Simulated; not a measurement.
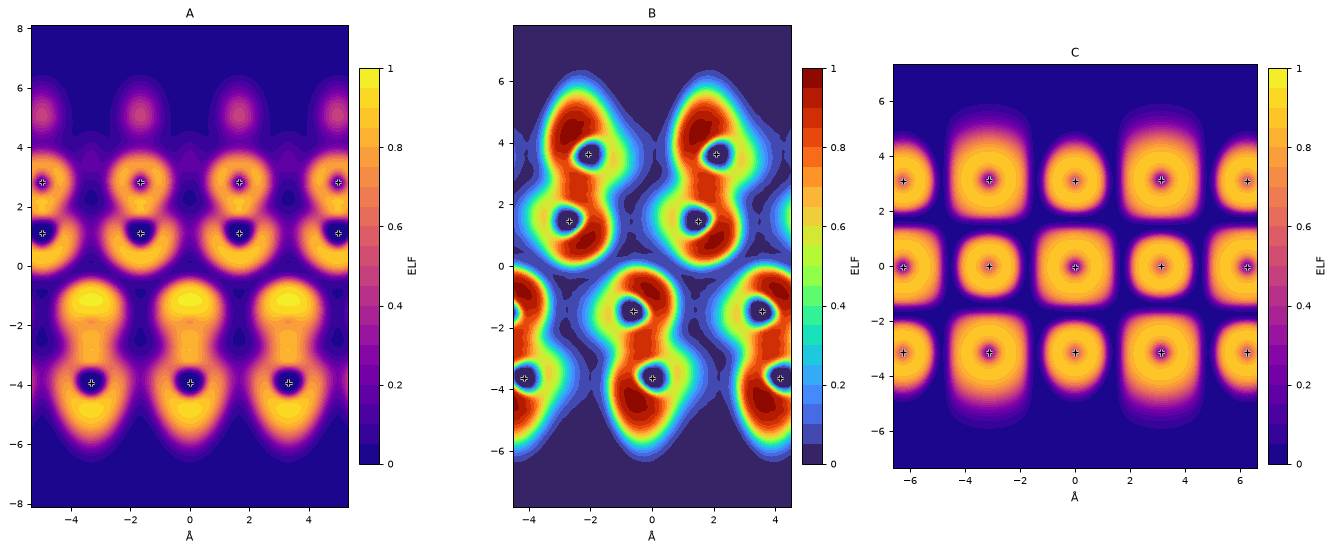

The ELF of 3 systems, each on a plane through atoms (crosses mark nuclei in the plane).

Computed with DFT PBE+D3(BJ), scalar-relativistic, plane waves, PAW.

System 1: KCl (slab), the (110) plane of the calculation cell, a cut from vacuum to vacuum. 

System 2: P8N (slab), the (010) plane of the calculation cell, a cut from vacuum to vacuum. Computed without spin polarisation.

```
P N
1.0
     3.32252    0.00000    0.00000
     0.00000    4.16686    0.00000
     0.00000    0.00000   26.26412
P N
8 1
Direct
  0.50000 0.92810 0.32364
  0.00000 0.57190 0.32364
  0.50000 0.07190 0.40620
  0.00000 0.42810 0.40620
  0.00000 0.95292 0.51419
  0.50000 0.58288 0.51564
  0.00000 0.92096 0.59880
  0.50000 0.24755 0.62240
  0.50000 0.54784 0.58024
```

System 3: P (slab), the (100) plane of the calculation cell, a cut from vacuum to vacuum. 

```yaml
crystal:
  lattice:
    - [3.32252, 0.00000, 0.00000]
    - [0.00000, 4.16686, 0.00000]
    - [0.00000, 0.00000, 24.26412]
  atoms:
    - { symbol: P, position: [0.50000, 0.92810, 0.35031] }
    - { symbol: P, position: [0.00000, 0.57190, 0.35031] }
    - { symbol: P, position: [0.50000, 0.07190, 0.43968] }
    - { symbol: P, position: [0.00000, 0.42810, 0.43968] }
    - { symbol: P, position: [0.00000, 0.92782, 0.55997] }
    - { symbol: P, position: [0.50000, 0.57218, 0.55997] }
    - { symbol: P, position: [0.00000, 0.07324, 0.64913] }
    - { symbol: P, position: [0.50000, 0.42676, 0.64913] }
```

Q: Which map belongs to which system?

A: Panel A is system 2, P8N: the plane holds P and N. Panel B is system 3, P: the plane holds P. P–P (2.25 Å): the ELF peaks at about 0.90 between the atoms; a shared electron pair. Panel C is system 1, KCl: the plane holds K and Cl. K–Cl (3.12 Å): the ELF is about 0.10 at the midpoint (a closed-shell, largely ionic contact).

Cost: 3 timed runs behind this (PBE+D3(BJ) relaxation; inputs of 8 to 24 atoms) needed 28 s to 7.8 min of wall time each, on 1 to 4 threads of Arm Neoverse N1 or Arm Neoverse V1. Launch command of the longest: `dft run input.yaml --threads 1 --pin off --max-ram 2560MiB --backend cpu --events-out ev --progress --plain --runs-dir out`. The hosts were shared with other jobs. The program was a development build.
